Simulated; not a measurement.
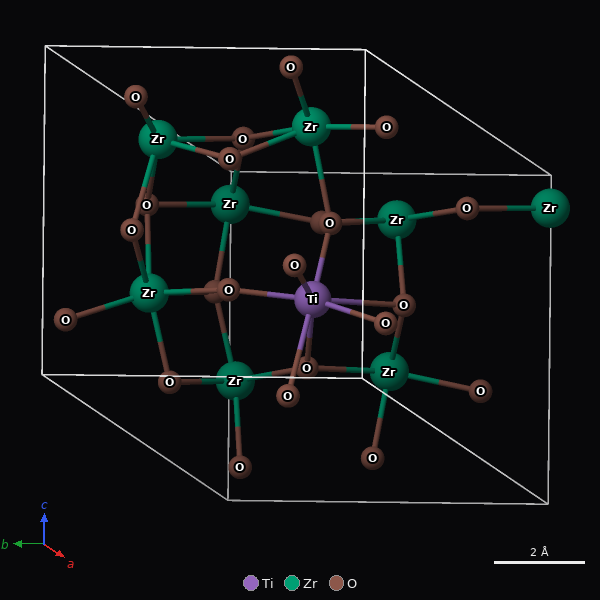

Structure drawing (ball-and-stick), viewed from a general direction. The supercell is outlined; an atom on or near a face, edge or corner is repeated at each equivalent position. The host is ZrO2, in a cell of 24 sites, and the cell is neutral.

> What kind of defect was put in?

Titanium on a zirconium site (a substitutional impurity). It is bonded to seven O at about 1.8 to 2.5 Å. Some metal-metal contacts may not be counted.

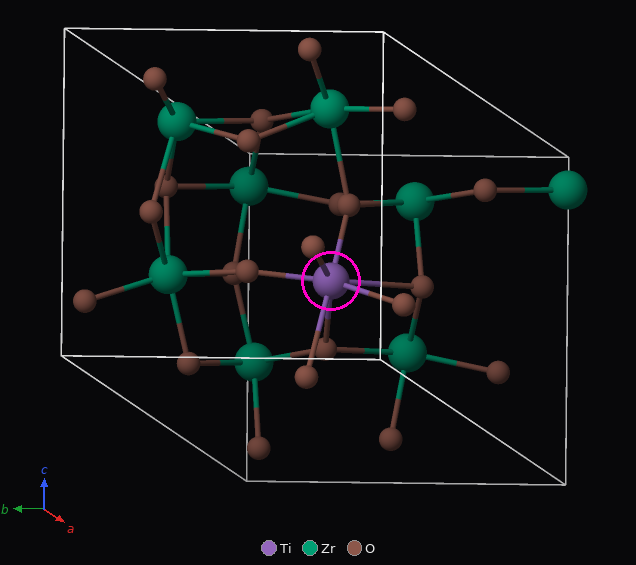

The same cell with a ring at the defect's site.

The atoms were relaxed in the host's cell with DFT PBE, scalar-relativistic, plane waves, PAW.

Time and hardware: the PBE relaxation behind this (24 atoms in its input) took 22 s on 8 threads of Arm Neoverse V2, with a peak memory of 0.88 GiB. The machine was shared, and the program was a development build.
